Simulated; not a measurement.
System: CaZrF₆, space group Fm-3m, 8 atoms in the primitive cell, relaxed with r2SCAN.

```cif
data_structure
_symmetry_space_group_name_H-M 'P 1'
_symmetry_Int_Tables_number 1
_cell_length_a 6.0333
_cell_length_b 6.0333
_cell_length_c 6.0333
_cell_angle_alpha 60.000
_cell_angle_beta 60.000
_cell_angle_gamma 60.000
_cell_volume 155.29
loop_
_atom_site_label
_atom_site_type_symbol
_atom_site_fract_x
_atom_site_fract_y
_atom_site_fract_z
_atom_site_occupancy
Ca1 Ca 0.50000 0.50000 0.50000 1
Zr1 Zr 0.00000 0.00000 0.00000 1
F1 F 0.76389 0.23611 0.23611 1
F2 F 0.23611 0.76389 0.76389 1
F3 F 0.23611 0.76389 0.23611 1
F4 F 0.76389 0.23611 0.76389 1
F5 F 0.23611 0.23611 0.76389 1
F6 F 0.76389 0.76389 0.23611 1
```

Level of theory: PBE, built-in PAW set, no spin polarisation, no spin-orbit coupling, 6×6×6 k mesh, 420 eV cutoff.

Predict the main features of the density of states.

There is a gap; over the k points computed it is 7.02 eV (direct to within 0.02 eV). Within the window shown, the tallest peak of the filled states lies 0.6 eV under the valence-band top, at about 20 states per eV and cell.

LDA, GGA and most meta-GGA functionals understate gaps. The cell comes from a database of computed structures, and whether it is the stable form of this composition wasn't checked.

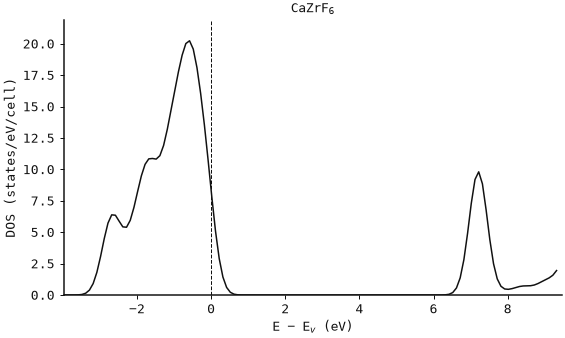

Density of states. Energies are counted from the top of the valence band. The DOS curve is built from the levels of the k mesh with Gaussians 0.55 eV wide, which also blur the band edges; ripples of that width can come from the mesh.

The PBE band structure behind this (8 atoms in its input) needed 1.8 s on 4 threads of Intel Xeon 6975P-C (Granite Rapids). Command: `dft run input.yaml --threads 4 --pin off --max-ram 7372MiB --backend cpu --events-out ev --progress --plain --runs-dir out`. The host was shared with other jobs. The program was a development build.
